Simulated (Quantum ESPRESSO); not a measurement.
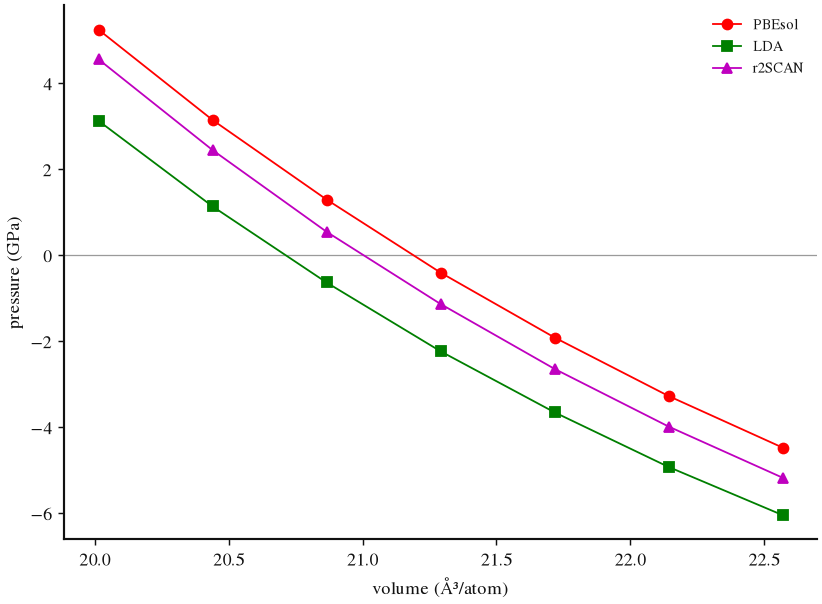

The plot gives the computed pressure against volume, with one curve for each functional, for SiGe (space group P6_3mc).

Calculation (Quantum ESPRESSO 7.5): plane-wave DFT, no spin polarisation; energies at scaled volumes of the given cell, shape and fractions fixed, counted from the fit's minimum, third-order Birch-Murnaghan fit. All runs: no spin polarisation.

| setting | value |
| --- | --- |
| occupations | Fermi–Dirac |
| smearing width | 0.05 eV |

Settings that differ: PBEsol: density cutoff 4900 eV, wave cutoff 612 eV, k mesh 8×8×4, potentials GBRV-1.5-PBEsol; LDA: density cutoff 4900 eV, wave cutoff 612 eV, k mesh 8×8×4, potentials GBRV-1.5-LDA; r2SCAN: density cutoff 3810 eV, wave cutoff 952 eV, k mesh 7×7×3, potentials SG15-PBE-1.2.

Tabulate the plotted points.

PBEsol:
```tsv
volume (Å³/atom)	pressure (GPa)
20.01	5.25
20.44	3.15
20.87	1.30
21.29	-0.40
21.72	-1.91
22.14	-3.27
22.57	-4.47
```

LDA:
```tsv
volume (Å³/atom)	pressure (GPa)
20.01	3.13
20.44	1.14
20.87	-0.63
21.29	-2.23
21.72	-3.65
22.14	-4.92
22.57	-6.04
```

r2SCAN:
```tsv
volume (Å³/atom)	pressure (GPa)
20.01	4.56
20.44	2.45
20.87	0.55
21.29	-1.13
21.72	-2.64
22.14	-3.98
22.57	-5.17
```

Limits of the calculation: potentials made for another functional (r2SCAN); the atomic fractions, and in a volume scan the shape, are frozen while scaling, which makes layered, chain and framework solids too stiff.

Wall-clock times with 4 atoms in the input: LDA single point (7 runs), 14 to 16 s each; PBEsol single point (7 runs), 15 to 16 s each; LDA equation of state, 1.7 min; PBEsol equation of state, 1.8 min; r2SCAN single point (7 runs), 3.4 to 4 min each; r2SCAN equation of state, 25 min. They ran on 2 MPI ranks of Intel Xeon 6975P-C (Granite Rapids). The times give a sense of scale, and aren't a controlled comparison. The hosts were shared with other jobs, which can slow a run.
